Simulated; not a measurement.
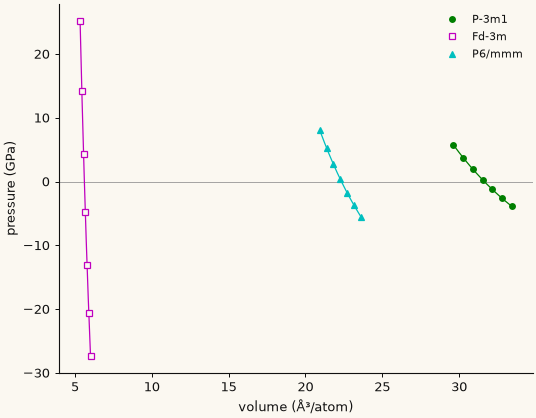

The figure shows the pressure against volume, with one curve for each structure, for C.

Calculation: all-electron LAPW DFT, no spin polarisation; energies at scaled volumes of the given cell, shape and fractions fixed, counted from the fit's minimum, third-order Birch-Murnaghan fit. Level: PBEsol.

- occupations: Fermi–Dirac
- smearing width: 0.05 eV
- potentials: all electron LAPW, scalar relativistic

Settings that differ: P-3m1: k mesh 12×12×2; Fd-3m: k mesh 13×13×13; P6/mmm: k mesh 12×12×3.

Question: Order the curves by fitted equilibrium volume, smallest first.

Answer: Fd-3m 5.611, P6/mmm 22.338, P-3m1 31.635 Å³/atom.

Question: Order the curves by fitted bulk modulus, smallest first.

Answer: P-3m1 78.0, P6/mmm 110.2, Fd-3m 450.3 GPa.

Question: For P-3m1: how does the pressure vary with volume?

Answer: It falls from 5.73 GPa at volume 29.63 Å³/atom to −3.87 GPa at 33.42 Å³/atom, and changes sign near 31.64 Å³/atom.

Question: For Fd-3m: how does the pressure vary with volume?

Answer: It falls from 25.24 GPa at volume 5.3315 Å³/atom to −27.39 GPa at 6.0122 Å³/atom, and changes sign near 5.61 Å³/atom.

Note: the atomic fractions, and in a volume scan the shape, are frozen while scaling, which makes layered, chain and framework solids too stiff.

Time and hardware: 3 timed runs behind this (PBEsol equation of state; inputs of 2 to 4 atoms) took 37 s to 2.4 min of wall time each, on 1 to 2 threads of various AMD EPYC, Arm Neoverse and Intel Xeon processors. The hosts were shared with other jobs. The program was a development build.
